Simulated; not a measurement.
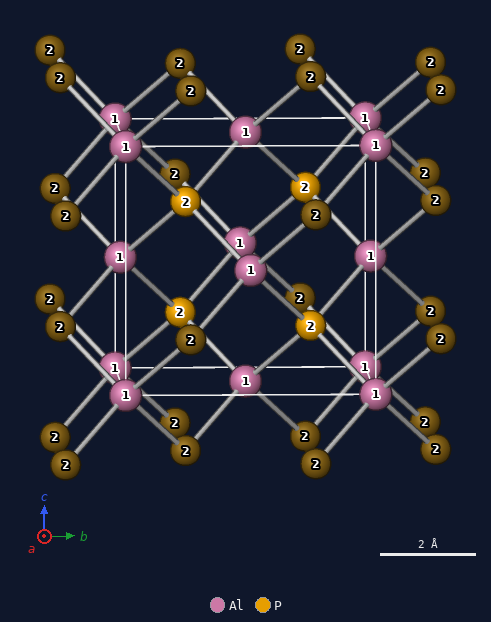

The structure as given in the input (ball-and-stick view of the cell 4 times as large as that of the calculation, set on its symmetry axes, seen at an oblique angle; neighbours outside the cell are drawn fainter; atoms are numbered from 1 in the order of the input). An atom can appear more than once, as a periodic image. Near neighbours in the periodic cell (some may lie outside the picture): Al has 4 P at 2.30 Å; P has 4 Al at 2.30 Å.

## Run report: AlP, phonon calculation

The run: phonon calculation of AlP (F-43m, 2 atoms in the cell). Method and program: DFT PBE, scalar-relativistic, plane waves, PAW, no spin polarisation.

The structure derives from an entry of the Crystallography Open Database. It belongs to a series of runs on one base structure; here: zone-centre phonons at 12 GPa. Figures and captions count atoms from 1; the log counts them from 0 in places.

### Output
```
Engine: dft, aarch64-unknown-linux-gnu
Pseudopotentials: kind: paw
Pseudopotential: Al, paw, valence charge 3, recommended cutoff 420 eV (normal), Al.paw
Pseudopotential: P, paw, valence charge 5, recommended cutoff 420 eV (normal), P.paw
Functional definition: PBE
  parameter kappa = 0.804
  parameter beta = 0.06672455060314922
  exchange = pbe_x(kappa = kappa, mu = beta*pi^2/3)
  correlation = pbe_c(beta = beta)
Crystal: 2 atoms, lattice volume = 37.247 Å³
Basis set: ecut = 420 eV, 725 PW (Γ), exchange–correlation on 54×54×54 points (8 copies of the dense FFT grid, shifted against one another)
Bands: 8, of which v1, the nominal top of the filled ones, is band 4 counted from 1 (3 counted from 0)
Symmetry: 24 space group operations
k-points: 171 of 1000 (irreducible under 4 space group operations, time reversal used)
Non-local potential: Al, projectors of the file, l = 0: 2, l = 1: 2, l = 2: 1
Non-local potential: P, projectors of the file, l = 0: 2, l = 1: 2, l = 2: 2
PAW form: soft (Blöchl's): semilocal exchange-correlation on the pseudo side does not see the compensation charge
PAW one-centre angular grid: Al, 110 points (default); XC on 64 Gauss nodes
PAW one-centre angular grid: P, 110 points (default); XC on 64 Gauss nodes
Initial density: superposition of atomic densities (neutral atoms: chi_scale 0, normalization atom), corrected by the library's trained network
Initial wavefunctions: pseudopotential atomic-orbital guess
Functional: x = pbe(κ = 0.804, μ = 0.2195149727645171), c = pbe(β = 0.06672455060314922)
SCF iter   1: F=—  HF=-1294.290559 eV  |F-HF|=—  |Δ(HF+E_count)|=         —  Δρ=9.80e-4  dr2=4.74e-4  ethr=1.77e-3  ⟨swp⟩=5.2  Hψ=10038  notcnv=0  defer=322
preconditioner: auto → none  [insulator: Δε(μ)=1.381 eV  Ē_g=10.402 eV  n_scr=8 (ndim 8)  ℏωp=17.2 eV  f_vac=0.000  ε∞_Penn≈3.7]
SCF iter   2: F=—  HF=-1294.290497 eV  |F-HF|=—  |Δ(HF+E_count)|=   6.22e-5  Δρ=3.46e-4  dr2=2.68e-5  ethr=5.93e-6  ⟨swp⟩=2.6  Hψ=3782  notcnv=0  defer=336
SCF iter   3: F=—  HF=-1294.290546 eV  |F-HF|=—  |Δ(HF+E_count)|=   4.92e-5  Δρ=1.21e-4  dr2=2.64e-6  ethr=3.35e-7  ⟨swp⟩=2.3  Hψ=2035  notcnv=0  defer=331
SCF iter   4: F=—  HF=-1294.290552 eV  |F-HF|=—  |Δ(HF+E_count)|=   5.94e-6  Δρ=2.52e-5  dr2=3.90e-7  ethr=3.29e-8  ⟨swp⟩=2.0  Hψ=2041  notcnv=0  defer=290
SCF iter   5: F=—  HF=-1294.290552 eV  |F-HF|=—  |Δ(HF+E_count)|=   1.41e-7  Δρ=2.77e-6  dr2=1.87e-9  ethr=4.88e-9  ⟨swp⟩=2.6  Hψ=1988  notcnv=0  defer=267
SCF iter   6: F=—  HF=-1294.290552 eV  |F-HF|=—  |Δ(HF+E_count)|=   3.22e-9  Δρ=7.83e-7  dr2=2.71e-10  ethr=1.25e-12  ⟨swp⟩=11.9  Hψ=11817  notcnv=0
SCF iter   7: F=-1294.290552 eV  HF=-1294.290552 eV  |F-HF|=2.27e-13  |Δ(HF+E_count)|=  1.27e-11  Δρ=4.79e-8  dr2=5.62e-13  ethr=1.25e-12  ⟨swp⟩=6.4  Hψ=5473  notcnv=0
SCF 1 converged in 7 iterations: F = -1294.290552 eV  dr2 = 5.62e-13
  greatest PAW one-centre occupation: 0.784 electrons in one spin orbital (limit 2), on the P atom at site 1 (counted from 0), in its partial waves of l = 0
NSCF: frozen V_eff on 2 k-points
DFPT response loops at Γ: preconditioner auto → none (the input reference at scf.mixing.eps_inf says where Resta's filter doesn't serve); β = 0.50; Broyden in place of MSR1
── the response to a field inside a basis, on 10×10×10 k-points: an SCF that follows is theirs, and a resumed run solves both again ──
Bands: 5, of which v1, the nominal top of the filled ones, is band 4 counted from 1 (3 counted from 0)
k-points: 110 of 1000 (irreducible under 6 space group operations, time reversal used)
Initial density: handed on by an earlier stage of this run
Initial wavefunctions: pseudopotential atomic-orbital guess (no wavefunctions were taken with the density)
Eigensolver: Dense (110 Hₖ)
SCF iter   1: F=—  HF=-1294.290389 eV  |F-HF|=—  |Δ(HF+E_count)|=         —  Δρ=5.17e-5  dr2=1.62e-7  ethr=1.00e-1
preconditioner: auto → none  [insulator: Δε(μ)=1.540 eV  Ē_g=8.125 eV  n_scr=8 (ndim 8)  ℏωp=17.2 eV  f_vac=0.000  ε∞_Penn≈5.5]
SCF iter   2: F=-1294.290389 eV  HF=-1294.290389 eV  |F-HF|=2.23e-7  |Δ(HF+E_count)|=   6.18e-7  Δρ=2.69e-5  dr2=3.89e-8  ethr=2.03e-9
SCF 1 converged in 2 iterations: F = -1294.290389 eV  dr2 = 3.89e-8
DFPT response loops at Γ: mixed as the last ones told, above
SCF converged after 7 iterations
Free energy (F): -1294.290552 eV
Harris-Foulkes:  -1294.290552 eV  (|F-HF|=2.27e-13)
Internal energy: -1294.290552 eV  (E = F + TS)
E sigma→0 (E₀):  -1294.290552 eV
Fermi energy:    5.932796 eV
--- Per-component energies (eV) ---
  E_band       = 10.174818
  E_kinetic    = 96.939378
  E_local      = -75.686703  (includes V_loc(G=0)·N_el)
  E_nonlocal   = 45.594395
  E_hartree    = 23.359114
  E_xc         = -102.822456
  E_vxc        = -91.714678  (∫ρ·V_xc dr)
  E_paw        = -1037.288853  (= ΣΔE_a)
  E_vpaw       = -11.675798  (= ΣTr[D̂ρ^β])
  E_aug_tail   = 0.000001  (compensation charges beyond the density's cutoff)
  E_ewald      = -244.385426
  E_smearing   = -0.000000  (= −TS)
  E_closure    = -0.000000  (closes the sum)
  Σ components = -1294.290552   (vs F -1294.290552, Δ=0.00e0)
--- Band table (eV; the first three rows and the last of 171) ---
  k-point 0: bands = ["-6.0980", "5.9328", "5.9328", "5.9328", "10.0102", "10.6165", "10.6165", "10.6165"]
  k-point 1: bands = ["-5.9758", "5.0594", "5.8259", "5.8259", "10.1824", "10.8262", "10.8262", "11.1183"]
  k-point 2: bands = ["-5.6209", "3.4269", "5.5856", "5.5856", "9.8172", "11.1711", "11.1711", "12.6845"]
  k-point 170: bands = ["-3.4734", "0.7691", "2.3124", "3.2881", "10.1188", "11.5563", "12.5945", "13.3430"]
--- Phonons (Γ-DFPT): 2 representative perturbations + reference, on 171 of 1000 k-points (Σ response iterations 6) ---
  k mesh reduced under 4 symmetry operations, with k and −k counted as one. Each operation leaves every solved perturbation unchanged. A smaller set is not considered because the run solves the response to a homogeneous field
  ASR residual: 3.375e-5 → 0.000e0 eV/Å²; symmetrization residual: 4.741e-8 eV/Å²
  ASR residual per site (eV/Å²): 9.21e-6 3.38e-5
  Γ frequencies (cm⁻¹): 0.00 0.00 0.00 488.94 488.94 488.94
  ε∞ (high-frequency dielectric tensor):
        8.040231     0.000000    -0.000000
        0.000000     8.040231     0.000000
       -0.000000     0.000000     8.040231
  ε⁰ (static dielectric tensor: ions relaxed, cell fixed):
        9.858865     0.000000     0.000000
        0.000000     9.858865     0.000000
        0.000000     0.000000     9.858865
  ε⁰ − ε∞ (ionic part):
        1.818634     0.000000     0.000000
        0.000000     1.818634     0.000000
        0.000000     0.000000     1.818634
  softest optical mode at Γ: 488.94 cm⁻¹; the repairs (sum rule, projections) moved no ω² at Γ by more than (0.55 cm⁻¹)²
  Born effective charges Z* (e; rows j = field, columns β = displacement):
    site 0:
         2.17844    0.00000    0.00000
         0.00000    2.17844    0.00000
         0.00000    0.00000    2.17844
    site 1:
        -2.17844   -0.00000   -0.00000
        -0.00000   -2.17844   -0.00000
        -0.00000   -0.00000   -2.17844
  Z* charge neutrality: 2.365e-4 e pre-enforcement
  solved inside a basis spanned on kpoints, on 10×10×10 k-points, its susceptibility summed on 14×14×14: ε∞ is read to err by 2.1e-2, Z* by 7.2e-3 e (field_mesh: kpoints solves on kpoints); Z* is corrected for what the basis lacks
  optical modes at Γ without the LO–TO term, one row a degenerate level:
      ω (cm⁻¹)  modes    IR ((D/Å)²/amu)
        488.94      3            22.7775
  optical modes at Γ + LO–TO along q̂ = [1.0000, 0.0000, 0.0000]:
      ω (cm⁻¹)  modes    IR ((D/Å)²/amu)
        488.94      2            15.1850
        541.42      1             7.5925
  optical modes at Γ + LO–TO along q̂ = [0.0000, 1.0000, 0.0000]:
      ω (cm⁻¹)  modes    IR ((D/Å)²/amu)
        488.94      2            15.1850
        541.42      1             7.5925
  optical modes at Γ + LO–TO along q̂ = [0.0000, 0.0000, 1.0000]:
      ω (cm⁻¹)  modes    IR ((D/Å)²/amu)
        488.94      2            15.1850
        541.42      1             7.5925
```

### File optical_modes.tsv
```
# format = dft-optical-modes/1
# cell_volume_ang3 = 3.724664857847747e1
# eps_inf = 8.040230935940047e0 4.625929269271485e-17 -1.734723475976807e-18 4.625929269271485e-17 8.040230935940047e0 1.2027416100105862e-16 -1.734723475976807e-18 1.2027416100105862e-16 8.040230935940045e0
# One row of degenerate optical modes each, rigid motions of the cell and of its bodies left out; wavenumber_inv_cm is that of the modes' mean omega^2, negative where that is. nan stands for what is not given.
# A row whose q is 0 0 0 is without the LO-TO term; the others hold that term of the approach to the zone centre along q, a Cartesian unit vector.
# oscillator_strength: the sum of Re conj(p) p^T over the row's modes, p that of Z* e/sqrt(mass) over the atoms, about the cell's centre of mass, e the mode's unit eigenvector; ir_intensity: its trace, 23.0708 in its unit to 1 in that of the other. The rows at q 0 0 0 hold the undamped dielectric function at nu cm^-1, of a cell of V A^3: eps_inf + (4.92064e7/V) sum oscillator_strength/(nu_row |nu_row| - nu^2). That is of the vibrations: a cell of net charge Q e and mass M amu holds -(4.92064e7/V) Q^2/(M nu^2) besides, of its free fall, and where the turns of a body are left out the sum lacks their strength.
# q_x	q_y	q_z	wavenumber_inv_cm	degeneracy	ir_intensity[(D/angstrom)^2/amu]	oscillator_strength_xx[e^2/amu]	oscillator_strength_xy[e^2/amu]	oscillator_strength_xz[e^2/amu]	oscillator_strength_yy[e^2/amu]	oscillator_strength_yz[e^2/amu]	oscillator_strength_zz[e^2/amu]
0e0	0e0	0e0	4.8894080612347835e2	3	2.2777529437912484e1	3.290964280357387e-1	1.3972824454413247e-18	5.5958903958791586e-18	3.290964280357386e-1	1.734723475976807e-17	3.290964280357386e-1
1e0	0e0	0e0	4.8894080612347835e2	2	1.5185019625274988e1	2.715229822374776e-35	5.239049401074349e-19	2.942999825369948e-18	3.2909642803573863e-1	4.163336342344337e-17	3.290964280357386e-1
1e0	0e0	0e0	5.41421469048384e2	1	7.592509812637497e0	3.290964280357387e-1	8.733775053338899e-19	2.6528905705092112e-18	2.3178260286082857e-36	7.04041354147885e-36	2.1385307707844235e-35
0e0	1e0	0e0	4.8894080612347835e2	2	1.5185019625274993e1	3.290964280357387e-1	8.733775053338899e-19	5.59589039587916e-18	2.3178260286082857e-36	-3.8296214933810836e-30	3.290964280357387e-1
0e0	1e0	0e0	5.41421469048384e2	1	7.592509812637497e0	8.340302807515359e-37	5.239049401074348e-19	9.456071998489821e-36	3.290964280357387e-1	5.93993161681891e-18	1.0721109257573992e-34
0e0	0e0	1e0	4.8894080612347835e2	2	1.518501962527499e1	3.290964280357387e-1	1.397282445441327e-18	2.6528905705092116e-18	3.290964280357386e-1	2.9334445200855734e-16	2.6149784081896606e-31
0e0	0e0	1e0	5.414214690483839e2	1	7.592509812637494e0	2.6318267942996204e-35	-1.9166857377778918e-33	2.9429998253699466e-18	1.395868537153798e-31	-2.143304340463077e-16	3.290964280357386e-1
```

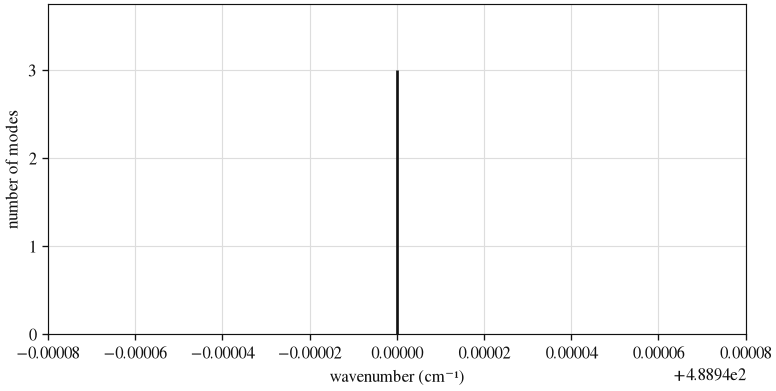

Optical phonons at the zone centre (no LO–TO term); neighbouring modes closer than 3 cm⁻¹ are counted in one stick. 3 modes from 489 to 489 cm⁻¹, none imaginary.

The run was set up as follows.

### The input
```yaml
crystal:
  lattice:
    - [0.0, 2.6506500975, 2.6506500975]
    - [2.6506500975, 0.0, 2.6506500975]
    - [2.6506500975, 2.6506500975, 0.0]
  atoms:
    - { symbol: Al, position: [0.0, 0.0, 0.0] }
    - { symbol: P, position: [0.75, 0.75, 0.75] }
basis:
  ecutwfc: 420
kpoints:
  mp_grid: { grid: [10, 10, 10] }
hamiltonian:
  xc: pbe
scf:
  occupations: { method: fixed }
output:
  eigenvalues: true
phonons:
  method: dfpt
  dielectric: true
  rigid_motions: translations
  eigenvectors: true
```

Command:
```bash
dft run input.yaml --threads 1 --pin off --max-ram 1228MiB --backend cpu --events-out ev --progress --plain --runs-dir out
```

### Key numbers

```csv
quantity,value
outcome,converged
space group (tolerance 0.01 Å),F-43m (216)
electrons treated,8
free energy,−1294.2906 eV
Fermi energy,5.933 eV
gap on the k-point mesh,1.39 eV
"ε∞ (xx, yy, zz)","8.04, 8.04, 8.04"
Born charges (mean of the diagonal),Al1 (2.18 e); P2 (−2.18 e)
hardware,"1 thread of Arm Neoverse N1, 54 GiB of memory available, shared host"
wall time,72 s
peak memory,0.47 GiB
```
